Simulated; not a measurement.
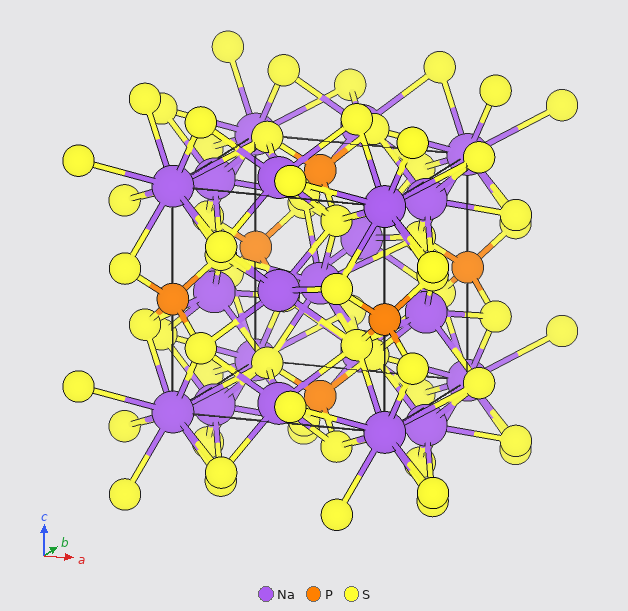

Drawn in the ball-and-stick manner and seen slightly off an axis. One conventional unit cell is framed, with atoms on its boundary repeated. The first bonded neighbours in the surrounding cells are also shown.

Na3PS4, space group P-42_1c (No. 114), a = 6.929 Å, b = 6.929 Å, c = 7.097 Å, α = 90.00°, β = 90.00°, γ = 90.00°. It goes back to a structure listed in the Materials Project. Earlier steps of the study may have refined or changed the cell and positions. It was run through an electronic-structure code as a DFT input.

This one geometry was computed with an electronic-structure code (DFT, plane waves, PAW) at four levels of theory: PBE, PBE0, HSE06 and r2SCAN. It was relaxed beforehand with r2SCAN.

> How does the band gap change with the level of theory?

PBE: a gap of 2.27 eV, direct; r2SCAN: a gap of 2.67 eV, direct; HSE06: a gap of 3.37 eV, direct; PBE0: a gap of 4.10 eV, direct.

> Collect the results in a table.

| level | cutoff (eV) | k-mesh of the run's cell | gap (eV) | pressure (GPa) |
| --- | --- | --- | --- | --- |
| PBE | 420 | 4×4×4 | 2.27 | 1.4 |
| PBE0 | 420 | 2×2×2 | 4.10 | 0.0 |
| HSE06 | 420 | 2×2×2 | 3.37 | 0.1 |
| r2SCAN | 500 | 4×4×4 | 2.67 | 0.0 |

Gaps are taken on the k-mesh, the band path or extra points of each run.

Wall-clock times with 16 atoms in the input: r2SCAN single point, 9.1 s; PBE band structure, 11 s; HSE06 single point, 33 s; PBE0 single point, 52 s. They ran on one NVIDIA H100 GPU, with 2 threads of AMD EPYC 7R13 (Zen 3). This isn't a like-for-like benchmark. The hosts were shared, so the times are rough. The program was a development build.
